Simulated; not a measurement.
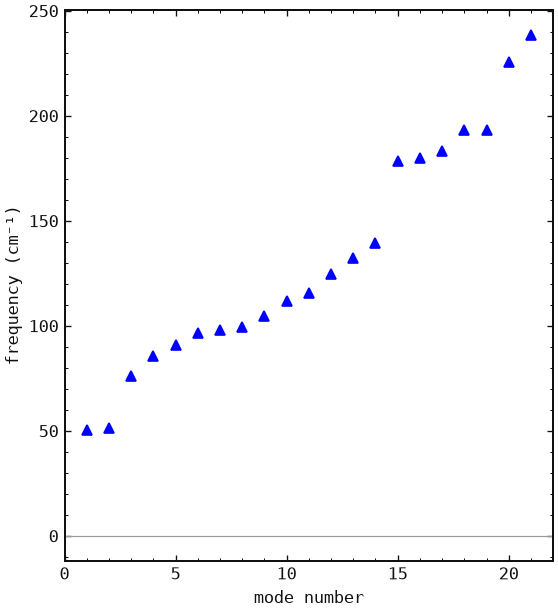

How it was computed, with an electronic-structure code: harmonic phonon frequencies at the zone centre with atoms at rest in the given cell, without the long-range term of polar modes, the three translations left out, imaginary frequencies are negative; plane waves with PAW datasets, Γ-centred k mesh. Level: PBEsol, no spin polarisation.

```
       setting            value
   wave cutoff           420 eV
        k mesh           8×8×10
   occupations      Fermi–Dirac
smearing width          0.15 eV
      pressure            0 GPa
 phonon method  linear response
```

Starting cell:
```
CELL_PARAMETERS angstrom
3.91644 -3.90922 0.05005
3.91644 3.90922 0.05005
-3.85740 0.00000 3.89134
ATOMIC_POSITIONS crystal
Ge 0.26972 0.26972 0.49831
Ge 0.73028 0.73028 0.50169
Pt 0.26468 0.73532 0.50000
Pt 0.73532 0.26468 0.50000
Pt 0.71879 0.71879 0.04365
Pt 0.28121 0.28121 0.95635
Pt 0.80193 0.19807 0.00000
Pt 0.19807 0.80193 0.00000
```

**Figure.** Zone-centre optical phonon frequencies (the three acoustic modes are left out) for GePt₃, space group C2/m (No. 12).

No frequency is imaginary, so the structure is stable to these displacements (zone-boundary modes weren't tested here). The highest mode lies at 238.4 cm⁻¹.

Caveats: metal sensitive to the k mesh.

Input file:
```
crystal:
  lattice:
    - [3.9164356299, -3.9092209542, 0.0500523636]
    - [3.9164356299, 3.9092209542, 0.0500523636]
    - [-3.8574047724, 0.0, 3.8913422809]
  atoms:
    - { symbol: Ge, position: [0.2697223394, 0.2697223394, 0.498306492] }
    - { symbol: Ge, position: [0.7302776606, 0.7302776606, 0.501693508] }
    - { symbol: Pt, position: [0.2646798172, 0.7353201828, 0.5] }
    - { symbol: Pt, position: [0.7353201828, 0.2646798172, 0.5] }
    - { symbol: Pt, position: [0.7187910764, 0.7187910764, 0.0436549332] }
    - { symbol: Pt, position: [0.2812089236, 0.2812089236, 0.9563450668] }
    - { symbol: Pt, position: [0.8019275828, 0.1980724172, 0.0] }
    - { symbol: Pt, position: [0.1980724172, 0.8019275828, 0.0] }
basis:
  ecutwfc: 420
kpoints:
  mp_grid: { grid: [8, 8, 10] }
hamiltonian:
  xc: pbesol
scf:
  occupations: { method: fermi_dirac, width: 0.15 }
output:
  eigenvalues: true
phonons:
  method: dfpt
  eigenvectors: true
```

Run as:
```bash
dft run input.yaml --threads 4 --pin off --max-ram 12288MiB --backend cpu --events-out ev --progress --plain --runs-dir out
```

Timing: the PBEsol phonon run behind this took 14 min of wall time on 4 threads of Intel Xeon 6975P-C (Granite Rapids), with a peak memory of 7.4 GiB. The host was shared with other jobs. The program was a development build.
